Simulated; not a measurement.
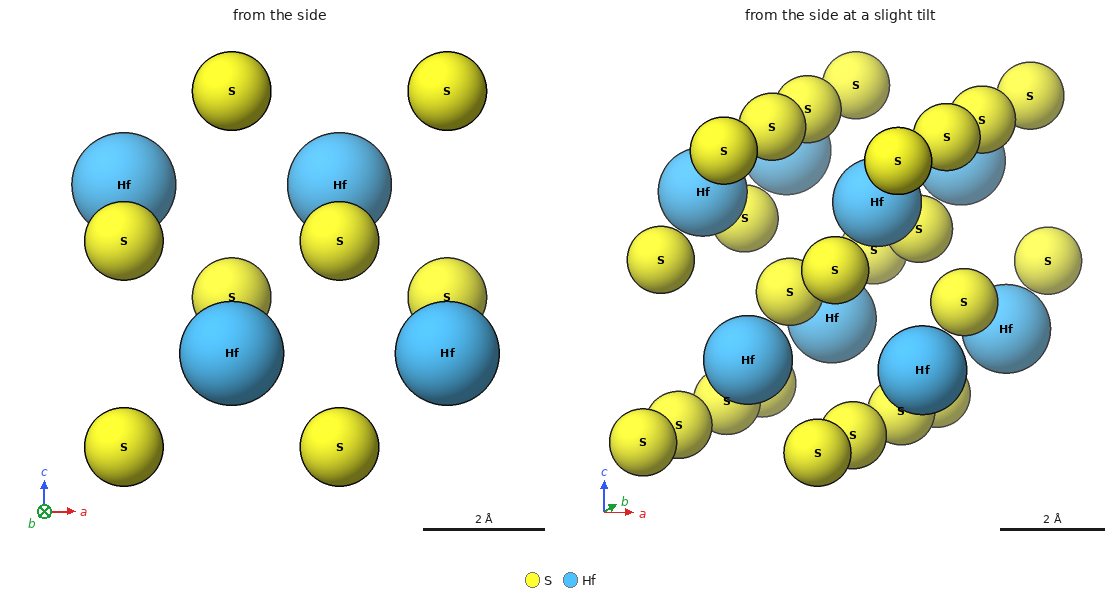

A spheres-only picture of a periodic slab, seen from the side and from the side at a slight tilt. The surface normal points up in side views; the vacuum is left out. 2×2 cells are drawn in the plane, with atoms at the edges repeated.

The cell holds 2 Hf, 6 S.

**Which elements lie outermost on each side?**

The top face ends in S, the bottom face in S. The two faces are alike.

**How far apart are the outermost atoms along the normal?**

About 6 Å from the lowest to the highest atom.

**Write the layer sequence, upper face first.**

Six planes: S / Hf / S / S / Hf / S.

It goes back to a structure based on an entry of the Materials Project, from which, or from its relaxed cell, a slab was cut. The cell was then strained or its atoms displaced on purpose. The atoms were relaxed in a fixed cell with DFT PBE+D3(BJ), scalar-relativistic, plane waves, PAW.

Cost: the PBE+D3(BJ) relaxation behind this (8 atoms in its input) took 2.2 min of wall time on 2 threads of Intel Xeon Platinum 8488C (Sapphire Rapids), with a peak memory of 1.4 GiB. The host was shared, so the time is rough. The program was a development build.
